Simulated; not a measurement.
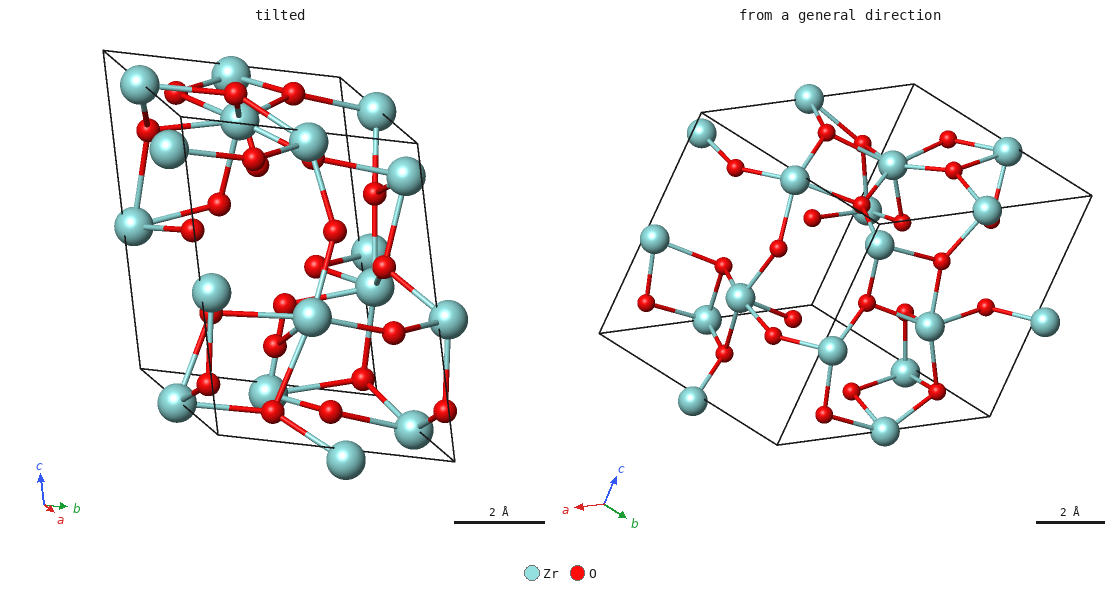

Shown here is a ball-and-stick view of the crystal, taken slightly off an axis and from a general direction. The edges of the supercell are marked. The host is ZrO2, in a cell of 24 sites, and the cell carries a charge of -1.

**Which defect is modelled here, and what are its neighbours?**

A zirconium vacancy. Around the empty site lie six O at about 2.2 to 2.4 Å.

Electronic-structure method: DFT PBEsol, scalar-relativistic, plane waves, PAW. Parameters: plane waves to 420 eV, 2×2×2 k-mesh, Gaussian smearing of 0.02 eV, collinear spins.

**Is the defect magnetic?**

Yes, a net moment of 3.0 μB per cell in this solution.

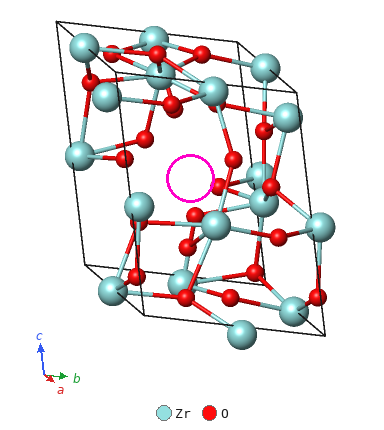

The same cell with a ring at the defect's site.

The atoms were relaxed in the host's cell with DFT PBEsol, scalar-relativistic, plane waves, PAW.

Time and hardware: the PBEsol relaxation behind this (23 atoms in its input) needed 49 s (wall time) on 8 threads of Arm Neoverse V1, with a peak memory of 1.4 GiB. The machine was shared with other jobs. The program was a development build.
